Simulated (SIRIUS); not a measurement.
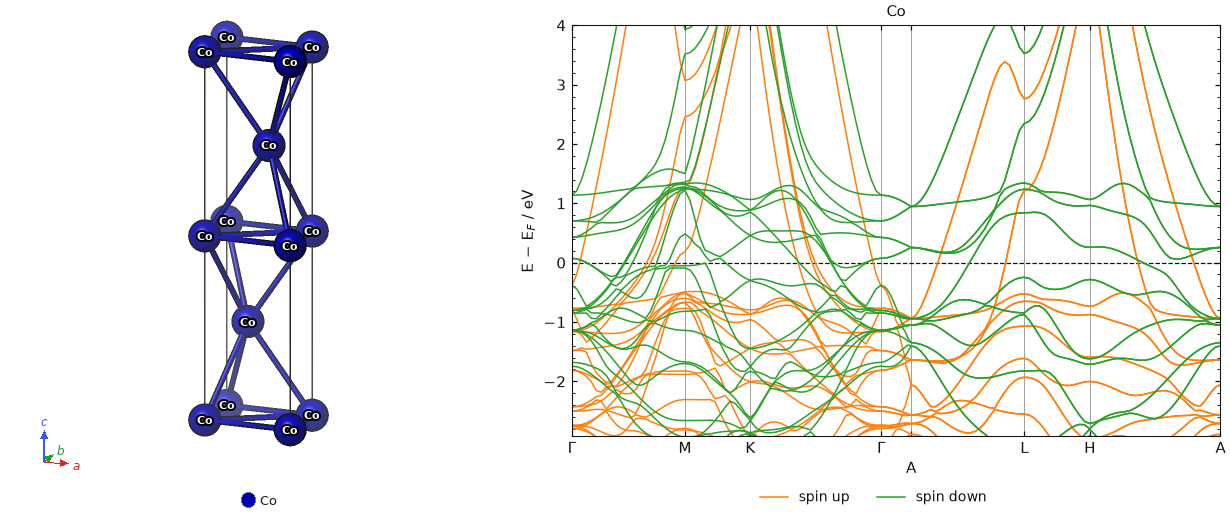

Band structure, beside the structure. Energies are counted from the Fermi level. The path runs straight from each named point to the next.

System: Co, space group P6_3/mmc (No. 194), 4 atoms in the cell; a = 2.471 Å, c = 8.088 Å (hexagonal axes).

Level of theory: PBE, all-electron FP-LAPW, collinear spin, ferromagnetic start, no spin-orbit coupling, 12×12×4 k mesh, Fermi-Dirac smearing of 0.05 eV; code SIRIUS.

Is there a gap at the Fermi level?

A metal: bands cross the Fermi level along this path.

Which levels at Γ lie nearest to the Fermi level?

At Γ the nearest levels lie 0.38 eV below and 0.07 eV above the Fermi level.

The run ends ferromagnetic, with 6.56 μB a cell. The k mesh is thin for a metal, so its Fermi level is uncertain. Bands are joined in order of energy, so crossings between the computed points show as kinks or gaps.

Time and hardware: the PBE band structure behind this (4 atoms in its input) took 6.9 min of wall time on one thread of Arm Neoverse V2. The host was shared, so the time is rough.
